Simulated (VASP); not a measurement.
# CsLiMoO$_{4}$: optical-spectrum calculation (part 3 of 4)

The same run, continued: CsLiMoO$_{4}$ (F-43m, 7 atoms in the cell); Kohn-Sham DFT of a periodic cell, PBEsol, VASP PAW PBE potentials, recommended, no spin polarisation (VASP 6.6.1); cutoff 520 eV, 6×6×6 k-mesh, Gaussian smearing of 0.03 eV. The structure derives from a Materials Project entry.

Geometry of the input (Å; fractional positions):
```
0.0000  4.2015  4.2015
4.2015  0.0000  4.2015
4.2015  4.2015  0.0000
Cs 0.7500  0.7500  0.7500
Li 0.5000  0.5000  0.5000
Mo 0.2500  0.2500  0.2500
O  0.8861  0.3713  0.3713
O  0.3713  0.3713  0.8861
O  0.3713  0.8861  0.3713
O  0.3713  0.3713  0.3713
```

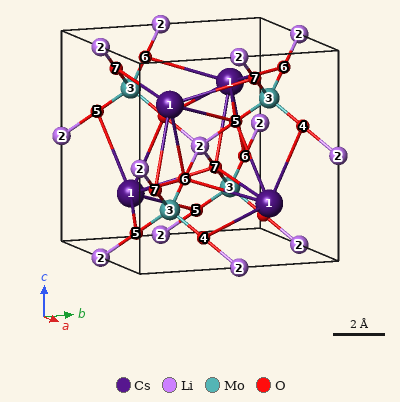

Fig. 1: The structure (ball-and-stick view of the cell 4 times as large as that of the calculation, set on its symmetry axes, seen slightly off an axis; atoms are numbered from 1 in the order of the input). An atom can appear more than once, as a periodic image.

### Parts of OUTCAR, continued
```
    54.42813     0.90254     0.90254     0.90254     0.00000     0.00000     0.00000
    55.40006     0.91381     0.91381     0.91381    -0.00000    -0.00000    -0.00000
    56.37199     0.89356     0.89356     0.89356    -0.00000    -0.00000    -0.00000
    57.34392     0.90895     0.90895     0.90895     0.00000     0.00000     0.00000
    58.31585     0.91663     0.91663     0.91663     0.00000     0.00000     0.00000
    59.28778     0.91107     0.91107     0.91107     0.00000     0.00000    -0.00000
    60.25972     0.91088     0.91088     0.91088     0.00000    -0.00000     0.00000
    61.23165     0.91216     0.91216     0.91216    -0.00000    -0.00000     0.00000
    62.20358     0.91994     0.91994     0.91994     0.00000    -0.00000     0.00000
    63.17551     0.92436     0.92436     0.92436     0.00000     0.00000     0.00000
    64.14744     0.92788     0.92788     0.92788     0.00000     0.00000     0.00000
    65.11937     0.93099     0.93099     0.93099     0.00000     0.00000     0.00000
    66.09130     0.93395     0.93395     0.93395     0.00000     0.00000     0.00000
    67.06323     0.93501     0.93501     0.93501     0.00000     0.00000     0.00000
    68.03516     0.93784     0.93784     0.93784     0.00000     0.00000     0.00000
    69.00709     0.94007     0.94007     0.94007     0.00000     0.00000     0.00000
    69.97902     0.94214     0.94214     0.94214     0.00000     0.00000     0.00000
    70.95096     0.94405     0.94405     0.94405     0.00000     0.00000     0.00000
    71.92289     0.94584     0.94584     0.94584     0.00000     0.00000     0.00000
    72.89482     0.94754     0.94754     0.94754     0.00000     0.00000     0.00000
    73.86675     0.94910     0.94910     0.94910     0.00000     0.00000     0.00000
    74.83868     0.95062     0.95062     0.95062     0.00000     0.00000     0.00000
    75.81061     0.95200     0.95200     0.95200     0.00000     0.00000     0.00000
    76.78254     0.95342     0.95342     0.95342     0.00000     0.00000     0.00000
    77.75447     0.95473     0.95473     0.95473     0.00000     0.00000     0.00000
    78.72640     0.95584     0.95584     0.95584     0.00000     0.00000    -0.00000
    79.69833     0.95683     0.95683     0.95683     0.00000     0.00000     0.00000
    80.67026     0.95801     0.95801     0.95801     0.00000     0.00000     0.00000
    81.64220     0.95918     0.95918     0.95918     0.00000     0.00000     0.00000
    82.61413     0.96025     0.96025     0.96025     0.00000     0.00000     0.00000
    83.58606     0.96127     0.96127     0.96127     0.00000     0.00000     0.00000
    84.55799     0.96225     0.96225     0.96225     0.00000     0.00000     0.00000
    85.52992     0.96318     0.96318     0.96318     0.00000     0.00000     0.00000
    86.50185     0.96407     0.96407     0.96407     0.00000     0.00000     0.00000
    87.47378     0.96493     0.96493     0.96493     0.00000     0.00000     0.00000
    88.44571     0.96576     0.96576     0.96576     0.00000     0.00000     0.00000
    89.41764     0.96656     0.96656     0.96656     0.00000     0.00000     0.00000
    90.38957     0.96733     0.96733     0.96733     0.00000     0.00000     0.00000
    91.36150     0.96807     0.96807     0.96807     0.00000     0.00000     0.00000
    92.33344     0.96878     0.96878     0.96878     0.00000     0.00000     0.00000
    93.30537     0.96948     0.96948     0.96948     0.00000     0.00000     0.00000
    94.27730     0.97014     0.97014     0.97014     0.00000     0.00000     0.00000
    95.24923     0.97079     0.97079     0.97079     0.00000     0.00000     0.00000
    96.22116     0.97141     0.97141     0.97141     0.00000     0.00000     0.00000

  frequency dependent IMAGINARY DIELECTRIC FUNCTION (independent particle, no local field effects) current-current
     E(ev)      X         Y         Z        XY        YZ        ZX
  --------------------------------------------------------------------------------------------------------------
     0.00000     4.47306     4.47306     4.47306     0.00000    -0.00000     0.00000
     0.97193     0.46390     0.46390     0.46390     0.00000    -0.00000     0.00000
     1.94386     0.26202     0.26202     0.26202     0.00000    -0.00000     0.00000
     2.91579     0.22630     0.22630     0.22630     0.00000    -0.00000     0.00000
     3.88772     0.31799     0.31799     0.31799     0.00000    -0.00000     0.00000
     4.85965     4.73015     4.73015     4.73015     0.00000    -0.00000     0.00000
     5.83159     2.19161     2.19161     2.19161    -0.00000    -0.00000     0.00000
     6.80352     3.24806     3.24806     3.24806    -0.00000    -0.00000    -0.00000
     7.77545     3.71098     3.71098     3.71098    -0.00000     0.00000     0.00000
     8.74738     3.00851     3.00851     3.00851     0.00000     0.00000    -0.00000
     9.71931     3.11660     3.11660     3.11660    -0.00000     0.00000     0.00000
    10.69124     1.17125     1.17125     1.17125    -0.00000     0.00000     0.00000
    11.66317     1.33201     1.33201     1.33201    -0.00000    -0.00000     0.00000
    12.63510     1.03082     1.03082     1.03082    -0.00000     0.00000     0.00000
    13.60703     1.80783     1.80783     1.80783     0.00000     0.00000     0.00000
    14.57896     3.94769     3.94769     3.94769    -0.00000     0.00000    -0.00000
    15.55089     1.41255     1.41255     1.41255    -0.00000    -0.00000     0.00000
    16.52283     0.93563     0.93563     0.93563     0.00000     0.00000     0.00000
    17.49476     0.70287     0.70287     0.70287     0.00000     0.00000    -0.00000
    18.46669     0.72289     0.72289     0.72289     0.00000    -0.00000     0.00000
    19.43862     0.56672     0.56672     0.56672    -0.00000     0.00000    -0.00000
    20.41055     0.50604     0.50604     0.50604     0.00000     0.00000    -0.00000
    21.38248     0.41445     0.41445     0.41445     0.00000     0.00000     0.00000
    22.35441     0.22145     0.22145     0.22145    -0.00000     0.00000    -0.00000
    23.32634     0.14287     0.14287     0.14287    -0.00000    -0.00000    -0.00000
    24.29827     0.08888     0.08888     0.08888     0.00000    -0.00000    -0.00000
    25.27020     0.08109     0.08109     0.08109     0.00000     0.00000    -0.00000
    26.24213     0.02844     0.02844     0.02844     0.00000     0.00000    -0.00000
    27.21407     0.01651     0.01651     0.01651     0.00000     0.00000    -0.00000
    28.18600     0.01628     0.01628     0.01628     0.00000     0.00000    -0.00000
    29.15793     0.01937     0.01937     0.01937     0.00000    -0.00000    -0.00000
    30.12986     0.02415     0.02415     0.02415     0.00000     0.00000    -0.00000
    31.10179     0.02020     0.02020     0.02020     0.00000     0.00000    -0.00000
    32.07372     0.02043     0.02043     0.02043     0.00000     0.00000     0.00000
    33.04565     0.01844     0.01844     0.01844     0.00000     0.00000    -0.00000
    34.01758     0.02080     0.02080     0.02080     0.00000     0.00000    -0.00000
    34.98951     0.00938     0.00938     0.00938     0.00000     0.00000    -0.00000
    35.96144     0.00485     0.00485     0.00485     0.00000     0.00000    -0.00000
    36.93337     0.00463     0.00463     0.00463     0.00000     0.00000    -0.00000
    37.90531     0.01047     0.01047     0.01047     0.00000     0.00000    -0.00000
    38.87724     0.13206     0.13206     0.13206     0.00000     0.00000    -0.00000
    39.84917     0.06574     0.06574     0.06574    -0.00000    -0.00000    -0.00000
    40.82110     0.26696     0.26696     0.26696    -0.00000     0.00000    -0.00000
    41.79303     0.05336     0.05336     0.05336    -0.00000    -0.00000     0.00000
    42.76496     0.02552     0.02552     0.02552     0.00000     0.00000     0.00000
    43.73689     0.00572     0.00572     0.00572     0.00000    -0.00000     0.00000
    44.70882     0.00556     0.00556     0.00556     0.00000    -0.00000     0.00000
    45.68075     0.01093     0.01093     0.01093     0.00000    -0.00000     0.00000
    46.65268     0.01981     0.01981     0.01981     0.00000    -0.00000     0.00000
    47.62461     0.02319     0.02319     0.02319    -0.00000    -0.00000    -0.00000
    48.59654     0.01081     0.01081     0.01081     0.00000     0.00000     0.00000
    49.56848     0.01364     0.01364     0.01364     0.00000     0.00000     0.00000
    50.54041     0.01618     0.01618     0.01618     0.00000     0.00000     0.00000
    51.51234     0.01747     0.01747     0.01747     0.00000     0.00000    -0.00000
    52.48427     0.01152     0.01152     0.01152     0.00000    -0.00000     0.00000
    53.45620     0.00847     0.00847     0.00847     0.00000     0.00000     0.00000
    54.42813     0.01127     0.01127     0.01127     0.00000     0.00000     0.00000
    55.40006     0.02067     0.02067     0.02067     0.00000     0.00000     0.00000
    56.37199     0.01570     0.01570     0.01570    -0.00000    -0.00000    -0.00000
    57.34392     0.00742     0.00742     0.00742    -0.00000    -0.00000    -0.00000
    58.31585     0.00737     0.00737     0.00737     0.00000    -0.00000     0.00000
    59.28778     0.00898     0.00898     0.00898    -0.00000    -0.00000    -0.00000
    60.25972     0.00931     0.00931     0.00931    -0.00000     0.00000    -0.00000
    61.23165     0.00408     0.00408     0.00408     0.00000    -0.00000    -0.00000
    62.20358     0.00029     0.00029     0.00029    -0.00000    -0.00000    -0.00000
    63.17551     0.00016     0.00016     0.00016    -0.00000    -0.00000    -0.00000
    64.14744     0.00011     0.00011     0.00011    -0.00000    -0.00000    -0.00000
    65.11937     0.00010     0.00010     0.00010    -0.00000    -0.00000    -0.00000
    66.09130     0.00056     0.00056     0.00056    -0.00000    -0.00000    -0.00000
    67.06323     0.00037     0.00037     0.00037    -0.00000    -0.00000    -0.00000
    68.03516     0.00015     0.00015     0.00015    -0.00000    -0.00000    -0.00000
    69.00709     0.00007     0.00007     0.00007    -0.00000    -0.00000    -0.00000
    69.97902     0.00005     0.00005     0.00005    -0.00000    -0.00000    -0.00000
    70.95096     0.00005     0.00005     0.00005    -0.00000    -0.00000    -0.00000
    71.92289     0.00005     0.00005     0.00005    -0.00000    -0.00000    -0.00000
    72.89482     0.00006     0.00006     0.00006    -0.00000    -0.00000    -0.00000
    73.86675     0.00009     0.00009     0.00009    -0.00000    -0.00000     0.00000
    74.83868     0.00017     0.00017     0.00017    -0.00000    -0.00000     0.00000
    75.81061     0.00009     0.00009     0.00009    -0.00000    -0.00000     0.00000
    76.78254     0.00012     0.00012     0.00012    -0.00000    -0.00000     0.00000
    77.75447     0.00028     0.00028     0.00028    -0.00000    -0.00000    -0.00000
    78.72640     0.00030     0.00030     0.00030    -0.00000    -0.00000     0.00000
    79.69833     0.00020     0.00020     0.00020    -0.00000    -0.00000     0.00000
    80.67026     0.00004     0.00004     0.00004    -0.00000    -0.00000     0.00000
    81.64220     0.00001     0.00001     0.00001    -0.00000    -0.00000     0.00000
    82.61413     0.00001     0.00001     0.00001    -0.00000    -0.00000     0.00000
    83.58606     0.00001     0.00001     0.00001    -0.00000    -0.00000     0.00000
    84.55799     0.00001     0.00001     0.00001    -0.00000    -0.00000     0.00000
    85.52992     0.00001     0.00001     0.00001    -0.00000    -0.00000     0.00000
    86.50185     0.00001     0.00001     0.00001    -0.00000    -0.00000     0.00000
    87.47378     0.00001     0.00001     0.00001    -0.00000    -0.00000     0.00000
    88.44571     0.00001     0.00001     0.00001    -0.00000    -0.00000     0.00000
    89.41764     0.00001     0.00001     0.00001    -0.00000    -0.00000     0.00000
    90.38957     0.00001     0.00001     0.00001    -0.00000    -0.00000     0.00000
    91.36150     0.00000     0.00000     0.00000    -0.00000    -0.00000     0.00000
    92.33344     0.00000     0.00000     0.00000    -0.00000    -0.00000     0.00000
    93.30537     0.00000     0.00000     0.00000    -0.00000    -0.00000     0.00000
    94.27730     0.00000     0.00000     0.00000    -0.00000    -0.00000     0.00000
    95.24923     0.00000     0.00000     0.00000    -0.00000    -0.00000     0.00000
    96.22116     0.00000     0.00000     0.00000    -0.00000    -0.00000     0.00000

  frequency dependent      REAL DIELECTRIC FUNCTION (independent particle, no local field effects) current-current
     E(ev)        X           Y           Z          XY          YZ          ZX
  --------------------------------------------------------------------------------------------------------------
     0.00000     3.17171     3.17171     3.17171    -0.00000     0.00000    -0.00000
     0.97193     3.21133     3.21133     3.21133    -0.00000     0.00000    -0.00000
     1.94386     3.34635     3.34635     3.34635    -0.00000     0.00000     0.00000
     2.91579     3.64323     3.64323     3.64323    -0.00000     0.00000     0.00000
     3.88772     4.40215     4.40215     4.40215    -0.00000     0.00000     0.00000
     4.85965     4.00535     4.00535     4.00535    -0.00000    -0.00000    -0.00000
     5.83159     1.53082     1.53082     1.53082    -0.00000    -0.00000    -0.00000
     6.80352     2.91695     2.91695     2.91695    -0.00000     0.00000    -0.00000
     7.77545     3.23205     3.23205     3.23205     0.00000     0.00000    -0.00000
     8.74738     0.24603     0.24603     0.24603    -0.00000     0.00000     0.00000
     9.71931     0.63544     0.63544     0.63544    -0.00000     0.00000     0.00000
    10.69124     0.66221     0.66221     0.66221     0.00000     0.00000    -0.00000
    11.66317     1.03333     1.03333     1.03333    -0.00000    -0.00000    -0.00000
    12.63510     1.20196     1.20196     1.20196    -0.00000    -0.00000    -0.00000
    13.60703     2.30980     2.30980     2.30980     0.00000    -0.00000    -0.00000
    14.57896     1.08266     1.08266     1.08266    -0.00000    -0.00000     0.00000
    15.55089    -0.82876    -0.82876    -0.82876     0.00000    -0.00000     0.00000
    16.52283    -0.26647    -0.26647    -0.26647     0.00000     0.00000     0.00000
    17.49476     0.07337     0.07337     0.07337    -0.00000    -0.00000     0.00000
    18.46669     0.10070     0.10070     0.10070     0.00000     0.00000     0.00000
    19.43862     0.23130     0.23130     0.23130     0.00000    -0.00000     0.00000
    20.41055    -0.02012    -0.02012    -0.02012     0.00000    -0.00000    -0.00000
    21.38248     0.20418     0.20418     0.20418     0.00000    -0.00000     0.00000
    22.35441     0.16408     0.16408     0.16408     0.00000    -0.00000     0.00000
    23.32634     0.30380     0.30380     0.30380     0.00000    -0.00000    -0.00000
    24.29827     0.38817     0.38817     0.38817     0.00000     0.00000     0.00000
    25.27020     0.45084     0.45084     0.45084     0.00000    -0.00000     0.00000
    26.24213     0.52545     0.52545     0.52545     0.00000     0.00000     0.00000
    27.21407     0.60634     0.60634     0.60634     0.00000    -0.00000     0.00000
    28.18600     0.64526     0.64526     0.64526     0.00000    -0.00000     0.00000
    29.15793     0.68343     0.68343     0.68343     0.00000    -0.00000     0.00000
    30.12986     0.72027     0.72027     0.72027     0.00000    -0.00000     0.00000
    31.10179     0.74402     0.74402     0.74402     0.00000     0.00000     0.00000
    32.07372     0.76548     0.76548     0.76548     0.00000    -0.00000     0.00000
    33.04565     0.78938     0.78938     0.78938     0.00000     0.00000     0.00000
    34.01758     0.81740     0.81740     0.81740     0.00000     0.00000     0.00000
    34.98951     0.83317     0.83317     0.83317     0.00000    -0.00000     0.00000
    35.96144     0.86304     0.86304     0.86304     0.00000     0.00000     0.00000
    36.93337     0.90555     0.90555     0.90555     0.00000     0.00000     0.00000
    37.90531     0.97357     0.97357     0.97357     0.00000     0.00000     0.00000
    38.87724     1.26756     1.26756     1.26756    -0.00000    -0.00000     0.00000
    39.84917     0.71233     0.71233     0.71233     0.00000     0.00000     0.00000
    40.82110     1.08085     1.08085     1.08085    -0.00000     0.00000     0.00000
    41.79303     0.68958     0.68958     0.68958     0.00000    -0.00000     0.00000
    42.76496     0.73915     0.73915     0.73915     0.00000    -0.00000     0.00000
    43.73689     0.79215     0.79215     0.79215     0.00000    -0.00000     0.00000
    44.70882     0.82561     0.82561     0.82561     0.00000    -0.00000     0.00000
    45.68075     0.84430     0.84430     0.84430    -0.00000    -0.00000     0.00000
    46.65268     0.85979     0.85979     0.85979    -0.00000    -0.00000     0.00000
    47.62461     0.85674     0.85674     0.85674    -0.00000     0.00000     0.00000
    48.59654     0.86871     0.86871     0.86871     0.00000     0.00000    -0.00000
    49.56848     0.87239     0.87239     0.87239     0.00000    -0.00000     0.00000
    50.54041     0.88285     0.88285     0.88285     0.00000    -0.00000     0.00000
    51.51234     0.88744     0.88744     0.88744     0.00000    -0.00000     0.00000
    52.48427     0.88758     0.88758     0.88758     0.00000    -0.00000     0.00000
    53.45620     0.89379     0.89379     0.89379    -0.00000    -0.00000    -0.00000
    54.42813     0.90251     0.90251     0.90251     0.00000     0.00000     0.00000
    55.40006     0.91375     0.91375     0.91375    -0.00000    -0.00000    -0.00000
    56.37199     0.89352     0.89352     0.89352    -0.00000    -0.00000     0.00000
    57.34392     0.90894     0.90894     0.90894     0.00000     0.00000    -0.00000
    58.31585     0.91661     0.91661     0.91661     0.00000     0.00000     0.00000
    59.28778     0.91105     0.91105     0.91105     0.00000    -0.00000     0.00000
    60.25972     0.91086     0.91086     0.91086    -0.00000     0.00000     0.00000
    61.23165     0.91216     0.91216     0.91216     0.00000    -0.00000     0.00000
    62.20358     0.91995     0.91995     0.91995     0.00000    -0.00000     0.00000
    63.17551     0.92437     0.92437     0.92437     0.00000    -0.00000     0.00000
    64.14744     0.92789     0.92789     0.92789     0.00000    -0.00000     0.00000
    65.11937     0.93100     0.93100     0.93100     0.00000    -0.00000     0.00000
    66.09130     0.93396     0.93396     0.93396     0.00000    -0.00000     0.00000
    67.06323     0.93501     0.93501     0.93501     0.00000    -0.00000     0.00000
    68.03516     0.93785     0.93785     0.93785     0.00000    -0.00000     0.00000
    69.00709     0.94008     0.94008     0.94008     0.00000    -0.00000     0.00000
    69.97902     0.94214     0.94214     0.94214     0.00000    -0.00000     0.00000
    70.95096     0.94406     0.94406     0.94406     0.00000    -0.00000     0.00000
    71.92289     0.94585     0.94585     0.94585     0.00000    -0.00000     0.00000
    72.89482     0.94755     0.94755     0.94755     0.00000    -0.00000     0.00000
    73.86675     0.94910     0.94910     0.94910     0.00000    -0.00000     0.00000
    74.83868     0.95063     0.95063     0.95063     0.00000    -0.00000     0.00000
    75.81061     0.95201     0.95201     0.95201     0.00000    -0.00000     0.00000
    76.78254     0.95342     0.95342     0.95342     0.00000    -0.00000     0.00000
    77.75447     0.95473     0.95473     0.95473     0.00000    -0.00000     0.00000
    78.72640     0.95585     0.95585     0.95585     0.00000    -0.00000     0.00000
    79.69833     0.95684     0.95684     0.95684     0.00000    -0.00000     0.00000
    80.67026     0.95802     0.95802     0.95802     0.00000    -0.00000     0.00000
    81.64220     0.95919     0.95919     0.95919     0.00000    -0.00000     0.00000
    82.61413     0.96026     0.96026     0.96026     0.00000    -0.00000     0.00000
    83.58606     0.96128     0.96128     0.96128     0.00000    -0.00000     0.00000
    84.55799     0.96225     0.96225     0.96225     0.00000    -0.00000     0.00000
```

Timing: the VASP run behind this (7 atoms in its input) took 62 s of wall time on 2 MPI ranks of Intel Xeon Platinum 8488C (Sapphire Rapids). The command was `mpirun -np 2 vasp_std > vasp.out`. The host was shared with other jobs.
